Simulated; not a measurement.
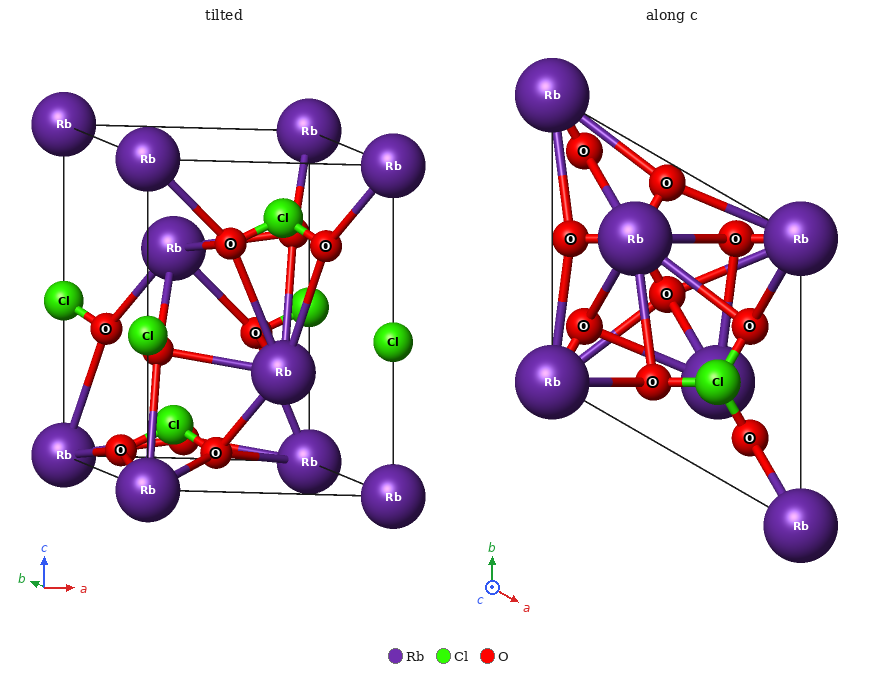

This ball-and-stick model is shown slightly off an axis and along the c axis. Lines trace the edges of the conventional unit cell.

Pairs joined by sticks: Cl–O up to 1.95 Å, O–Rb up to 3.72 Å (cut-off distances).

> What is the formula unit?

RbClO3. The cell holds 3 Rb, 3 Cl, 9 O, counting shared atoms by their share.

> Lattice type?

Rhombohedral (trigonal R) lattice; the crystal system is trigonal.

> Which space group does it belong to?

R3m (No. 160), with Rb on 3a, Cl on 3a and O on 9b.

It goes back to a structure as deposited in the Crystallography Open Database. Earlier steps of the study may have refined or changed the cell and positions. It went into a calculation with the program.

At this level of theory the cell isn't at rest (force components up to 1.2 eV/Å), so its distances can differ from those at equilibrium, the more so the softer the solid.

Time and hardware: the run behind this (5 atoms in its input) needed 43 s on 2 threads of Intel Xeon Platinum 8259CL (Skylake/Cascade Lake), with a peak memory of 0.46 GiB. The host was shared, so the time is rough. The program was a development build.
